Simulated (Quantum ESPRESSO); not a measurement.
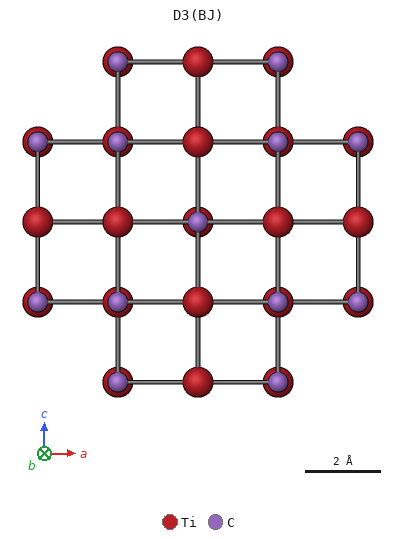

Crystalline TiC (set up in Fm-3m), relaxed (cell and atoms) with several dispersion corrections. The picture shows the result with D3(BJ). Style: ball-and-stick. Shown: the conventional cell (4 times the calculation's cell), along the b axis. Lengths and directions refer to the drawn axes.

Computed with Quantum ESPRESSO 7.5: PBE, PseudoDojo 0.4.1 SR PBE standard. Set-up: plane-wave cutoff 1143 eV; k-point mesh 11 × 11 × 11; occupations fermi-dirac; smearing width 0.05 eV; no spin polarisation.

| dispersion correction | volume (Å³/atom) | a (Å) |
| --- | --- | --- |
| D3(BJ) | 9.935 | 4.299 |
| D2 | 10.108 | 4.324 |
| D3M(BJ) | 9.417 | 4.223 |
| D3 | 10.015 | 4.311 |
| none | ? | ? |

### Estimate the missing row from the others, and compare with the calculation.

With none the volume is the largest of the series, above D2 (10.108). The calculation gives 10.171 Å³/atom (a = 4.333 Å). In order of volume: D3M(BJ) < D3(BJ) < D3 < D2 < none; the spread is 8.0 %.

Whether another phase lies lower wasn't checked.

Cost: 5 timed runs behind this (inputs of 2 atoms) took 41 to 76 s of wall time each (median 61 s), on one thread of AMD EPYC 9B14 (Zen 4). Among them: PBE cell relaxation, 41 s; PBE+D2 cell relaxation, 45 s; PBE+D3(BJ) cell relaxation, 61 s; PBE+D3 cell relaxation, 62 s. This isn't a like-for-like benchmark. The hosts were shared, so the times are rough.
